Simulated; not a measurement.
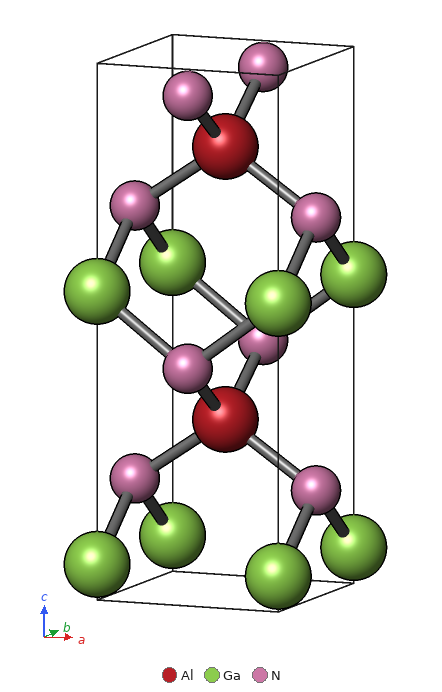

Crystal structure, ball-and-stick style, seen slightly off an axis. The lines enclose the conventional unit cell; boundary atoms appear with their images.

AlGaN$_{2}$, space group Pmm2 (No. 25), a = 3.14 Å, b = 3.14 Å, c = 8.70 Å, α = 90.00°, β = 90.00°, γ = 90.00°.

The calculation used DFT r2SCAN, scalar-relativistic, plane waves, PAW, with a 500 eV plane-wave basis, k-points about 0.29 Å⁻¹ apart, Gaussian smearing of 0.05 eV, no spin polarisation.

Question: How large a gap does the method give, if there is one?

Answer: An insulator at this level, with a gap of 3.37 eV on the k-mesh (the true edges may lie between mesh points, so the gap can be somewhat smaller).

Question: State the hydrostatic pressure.

Answer: The computed pressure is 3.6 GPa (compressed: it would expand). The stress isn't hydrostatic: its largest component is 4.8 GPa in size.

It goes back to a structure listed in the Materials Project. The crystal was then opened or pressed together across a cut. It was run through an electronic-structure code as a DFT input.

At this level of theory the run's own cell isn't at rest (forces up to 2.0 eV/Å), so its distances can differ from those at equilibrium, the more so the softer the solid.

Cost: the r2SCAN single point behind this (8 atoms in its input) took 9.5 s (wall time) on 2 threads of Arm Neoverse V2, with a peak memory of 0.48 GiB. The command was `dft run input.yaml --threads 2 --pin off --max-ram 5120MiB --backend cpu --events-out ev --progress --plain --runs-dir out`. The host was shared, so the time is rough. The program was a development build.
